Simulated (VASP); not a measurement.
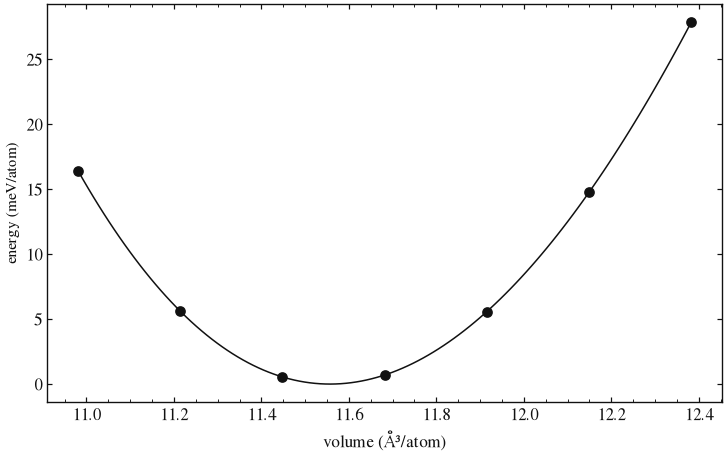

Plotted: energy against volume for BP, space group F-43m (No. 216).

The given structure:
```xyz
2
Lattice="0.0000 2.2690 2.2690 2.2690 0.0000 2.2690 2.2690 2.2690 0.0000" Properties=species:S:1:pos:R:3 pbc="T T T"
P     3.4035    3.4035    3.4035
B     0.0000    0.0000    0.0000
```

Computed with VASP 6.6.1: plane-wave DFT, no spin polarisation; energies at scaled volumes of the given cell, shape and fractions fixed, counted from the fit's minimum, third-order Birch-Murnaghan fit. Level: PBEsol.

- k mesh: 10×10×10
- occupations: Fermi–Dirac
- smearing width: 0.05 eV
- potentials: VASP PAW PBE potentials, recommended
- wave cutoff: 520 eV

This calculation gives: equilibrium volume 11.56 Å³/atom and bulk modulus 169 GPa.

Now P is replaced by As on all its sites, which gives BAs in the same structure. Predict the effect.

The equilibrium volume rises from 11.56 to 13.64 Å³/atom (+18 %) and the bulk modulus falls from 169 to 141 GPa (−17 %).

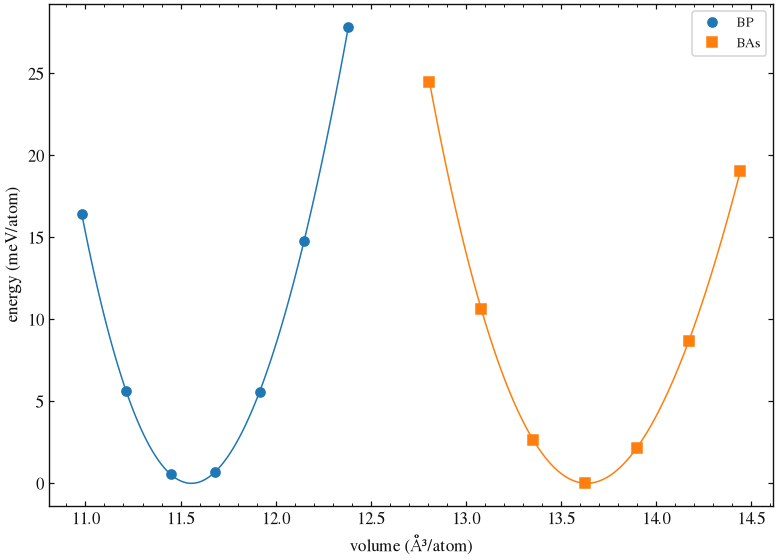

The two results together.

V0 and the bulk modulus come from third-order Birch–Murnaghan fits.

Wall times with 2 atoms in the input: PBEsol single point (2 runs), 8.4 to 9.5 s each; PBEsol equation of state (12 runs), 6 to 67 s each. They ran on one MPI rank of Intel Xeon Platinum 8375C (Ice Lake) or Intel Xeon Platinum 8488C (Sapphire Rapids). The times give a sense of scale, and aren't a controlled comparison. The hosts were shared, so the times are rough.
